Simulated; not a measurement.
# Al$_{18}$As$_{17}$ (cell charge +2, with a compensating background) (cell with a defect): what the fields show

Input file:

```
crystal:
  lattice:
    - [0.0, -7.0003498244, 6.6411715278]
    - [6.0624807833, 3.5001749122, 6.6411715278]
    - [-6.0624807833, 3.5001749122, 6.6411715278]
  atoms:
    - { symbol: Al, position: [0.4529635304, 0.1271134173, 0.460457543], spin: 0.25 }
    - { symbol: Al, position: [0.1079133154, 0.1090762486, 0.7778198007] }
    - { symbol: Al, position: [0.4431523336, 0.4422378273, 0.1079822122] }
    - { symbol: Al, position: [0.7744158267, 0.1106736235, 0.1094636449] }
    - { symbol: Al, position: [0.1115526176, 0.4448543444, 0.4417693008] }
    - { symbol: Al, position: [0.441941055, 0.7742887938, 0.7770849549] }
    - { symbol: Al, position: [0.7757197514, 0.4437342452, 0.7771105507] }
    - { symbol: Al, position: [0.1103793, 0.7778559326, 0.110192407] }
    - { symbol: Al, position: [0.7763114779, 0.7794015315, 0.4421509158] }
    - { symbol: Al, position: [0.7314023126, 0.398841621, 0.3700223603], spin: 0.25 }
    - { symbol: Al, position: [0.3905909565, 0.3771170994, 0.7136012116], spin: 0.25 }
    - { symbol: Al, position: [0.7240313716, 0.7234679904, 0.0529111533] }
    - { symbol: Al, position: [0.0564840109, 0.3912874998, 0.0522362949] }
    - { symbol: Al, position: [0.389071769, 0.7285073264, 0.390514933] }
    - { symbol: Al, position: [0.7132420288, 0.0541308681, 0.7208009358], spin: 0.25 }
    - { symbol: Al, position: [0.0548392204, 0.7210617709, 0.7228039227] }
    - { symbol: Al, position: [0.3884894866, 0.0564474718, 0.0632116563] }
    - { symbol: Al, position: [0.060528546, 0.0569069004, 0.3904194196] }
    - { symbol: As, position: [0.2366458321, 0.231369541, 0.9029339537] }
    - { symbol: As, position: [0.5642057934, 0.572824866, 0.233538617] }
    - { symbol: As, position: [0.9050930957, 0.2323469993, 0.2338111416] }
    - { symbol: As, position: [0.2385443371, 0.5684068746, 0.5663271239] }
    - { symbol: As, position: [0.5632381485, 0.9029240874, 0.9039734918] }
    - { symbol: As, position: [0.900917766, 0.5683564267, 0.9004096019] }
    - { symbol: As, position: [0.2343787527, 0.9022360094, 0.2368499147] }
    - { symbol: As, position: [0.901775039, 0.9050240769, 0.5663562161] }
    - { symbol: As, position: [0.8456810075, 0.5136649775, 0.5130807113] }
    - { symbol: As, position: [0.5119451294, 0.5074478516, 0.841389919] }
    - { symbol: As, position: [0.8467492145, 0.8474907814, 0.1787462296] }
    - { symbol: As, position: [0.1800136071, 0.5142495951, 0.1783068872] }
    - { symbol: As, position: [0.5146746816, 0.8555431962, 0.5161751224] }
    - { symbol: As, position: [0.8413070762, 0.1799505806, 0.8432389137] }
    - { symbol: As, position: [0.1787709449, 0.845800933, 0.8465476649] }
    - { symbol: As, position: [0.5137309418, 0.1817625472, 0.1924936056] }
    - { symbol: As, position: [0.1859890442, 0.1830186007, 0.5164946678] }
  host:
    lattice:
      - [4.0416538556, 0.0, 0.0]
      - [-2.0208269278, 3.5001749122, 0.0]
      - [0.0, 0.0, 6.6411715278]
    atoms:
      - { symbol: Al, position: [0.3333333333, 0.6666666667, 0.0006951207] }
      - { symbol: Al, position: [0.6666666667, 0.3333333333, 0.5006951207] }
      - { symbol: As, position: [0.3333333333, 0.6666666667, 0.3753048793] }
      - { symbol: As, position: [0.6666666667, 0.3333333333, 0.8753048793] }
total_charge: 2
basis:
  ecutwfc: 420
  xc_grid: 2
kpoints:
  mp_grid: { grid: [2, 2, 2], shift: [0.5, 0.5, 0.5] }
hamiltonian:
  xc: pbe
scf:
  occupations: { method: gaussian, width: 0.01 }
output:
  forces: true
  stress: false
  eigenvalues: true
  populations: true
  charged_corrections:
    defect_position: [0.56954607, 0.23621274, 0.56954607]
    epsilon: [[11.2462, 0.0, 0.0], [0.0, 11.2462, 0.0], [0.0, 0.0, 12.0316]]
  write_density: true
  write_potential: true
  elf: true
  volumetric_format: npy
magnetization:
  spin_polarized: true
relax:
  adjacent_minimum: "off"
  f_tol: 0.025
  max_steps: 45
```

Command:

```sh
dft run input.yaml --threads 4 --pin off --max-ram 10240MiB --backend cpu --events-out ev --progress --plain --runs-dir out
```

The fields are those of the run's last geometry, not of the input's.

Spin-polarised.

Computed with an electronic-structure code, DFT PBE, scalar-relativistic, plane waves, PAW.

Core electrons are frozen (PAW), and the valence fields are smoothed inside the atomic spheres.

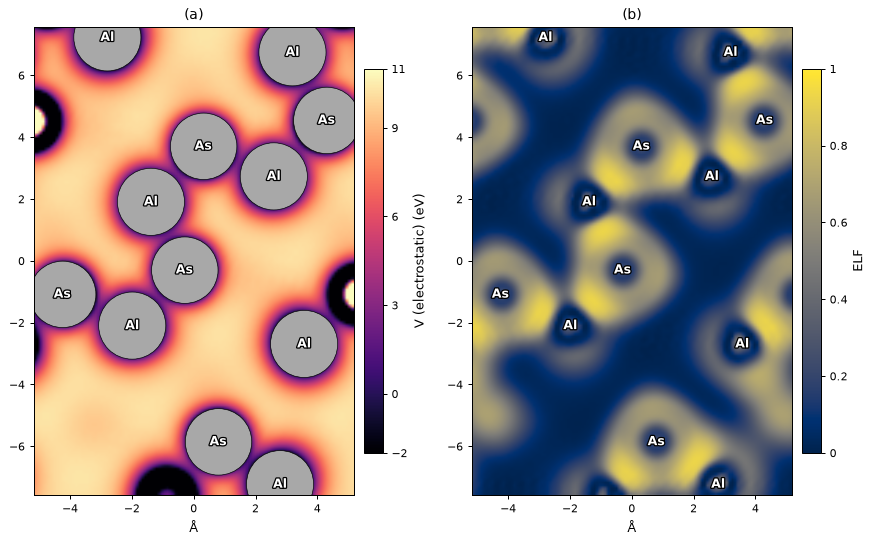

Figure 1. (a) electrostatic potential (local pseudopotential plus Hartree) felt by an electron; (b) electron localisation function on the (11̄0) plane of the calculation cell. Grey discs cover the atomic cores in the potential map.

Interpret the plot.

Answer. Atoms in the plane: Al and As.
Al–As (2.42 Å): the ELF peaks at about 0.90 between the atoms, as expected for a covalent bond.
Al–As (2.47 Å): the ELF peaks at about 0.95 between the atoms: localised, covalent bonding.

Outside the cores the potential energy rises away from the atoms and is highest about 2.5 Å from the nearest atoms; its zero is arbitrary.

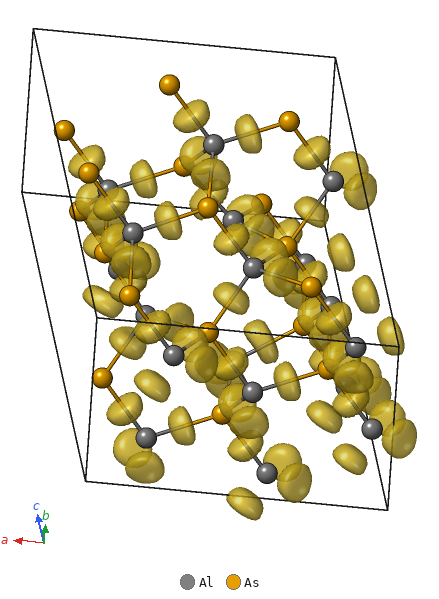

Figure 2. Isosurface of the electron localisation function at 0.8 (yellow), seen at an oblique angle. Only the valence region is drawn (cores and ρ < 0.01 e/Å³ removed). Sticks mark near contacts.

Where are the electrons localised?

Answer. At this value the surface marks out 68 regions between bonded Al–As atoms (shared pairs), counted in one cell of 35 atoms. Regions shared between cells count once.


 Al–As (2.46 Å): the ELF peaks at about 0.95 between the atoms (a shared electron pair).

The PBE relaxation behind this (35 atoms in its input) needed 9.8 min on 4 threads of Arm Neoverse V2, with a peak memory of 3.3 GiB. The machine was shared, so the time is rough. The program was a development build.
